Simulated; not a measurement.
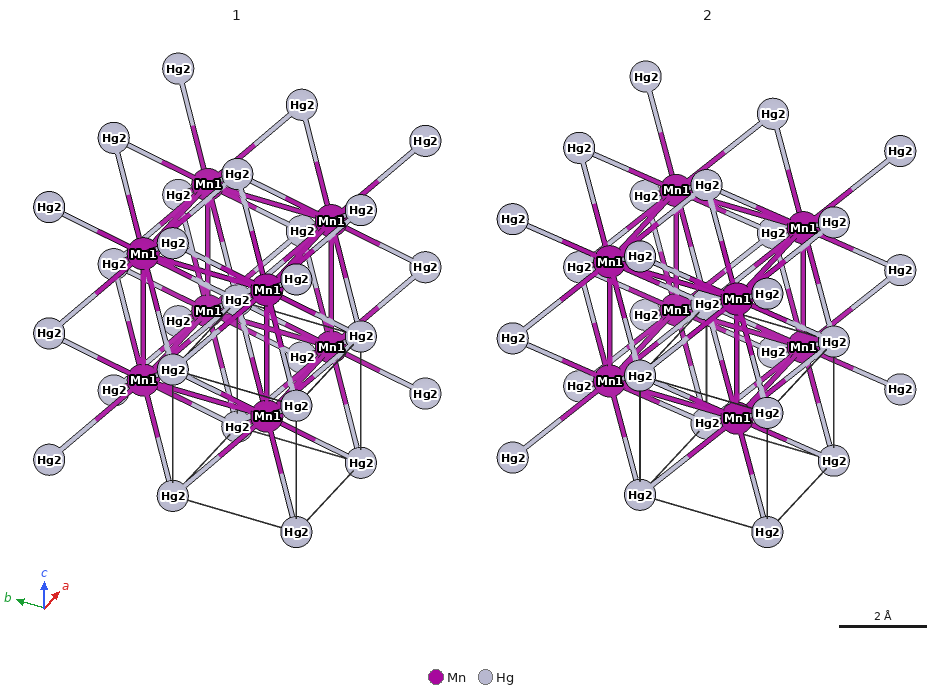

Two geometries of a crystal of MnHg: one is the relaxed structure, the other was perturbed away from it. Style: ball-and-stick. Shown: the cell of the calculation, repeated 2 × 2 × 2 with one cell outlined, from a free direction.

Computed with DFT PBE, scalar-relativistic, plane waves, PAW. Set-up: plane-wave cutoff 420 eV; k-point mesh 12 × 12 × 12; occupations gaussian; smearing width 0.1 eV; collinear spin.

Question: Which is the distorted one, and what does the distortion cost?

Answer: Structure 1 is the perturbed one. Uniaxial strain along c, +6.0 %, is applied. The a and b axes and the atoms are relaxed. Energy change: +3.9 meV per atom. The absolute magnetisation per cell goes from 4.20 to 4.17 μB (net moment 3.94 and 3.91 μB). Both are metals. The drawn cell changes as follows: a = b 3.322 → 3.225 Å (−2.9 %), c 3.328 → 3.528 Å (+6.0 %); the volume changes by −0.1 %. The atoms keep their places relative to the cell (all moves are under 0.005 Å). Near-neighbour distances before and after: Mn–Mn 3.324 → 3.225 to 3.528 Å. The space group (tolerance 0.01 Å) goes from Pm-3m (No. 221) to P4/mmm (No. 123).

Wall-clock times with 2 atoms in the input, where recorded: PBE single point, 23 s; PBE cell relaxation, 51 s. They ran on one thread (processor not recorded). This isn't a like-for-like benchmark. The program was a development build.
